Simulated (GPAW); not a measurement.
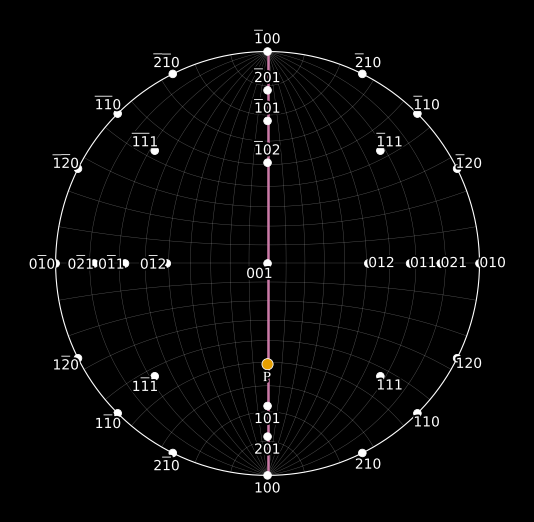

For LiCu2P2, an entry of the Crystallography Open Database, as set up for an electronic-structure calculation: stereographic projection of plane normals (upper hemisphere) centred on (0 0 1). All values are computed from the atomic coordinates in the standard setting (tolerance 0.002 Å).

a = 3.887 Å, b = 3.887 Å, c = 9.550 Å, α = 90.00°, β = 90.00°, γ = 90.00°.

> Index the pole marked P.

P is (1 0 2), 50.9° from the centre.

> Which zone does the coloured great circle trace?

The zone [0 1 0]: its poles satisfy k = 0.

> What is the angle between the normals of (−1 0 2) and (−2 0 1), and what are their d_hkl = 1/|g|?

27.6°; d = 3.014 Å and 1.904 Å.

Timing: the PBE single point behind this (5 atoms in its input) took 7.1 min of wall time on one thread of Arm Neoverse V1. The host was shared with other jobs, which can slow a run.
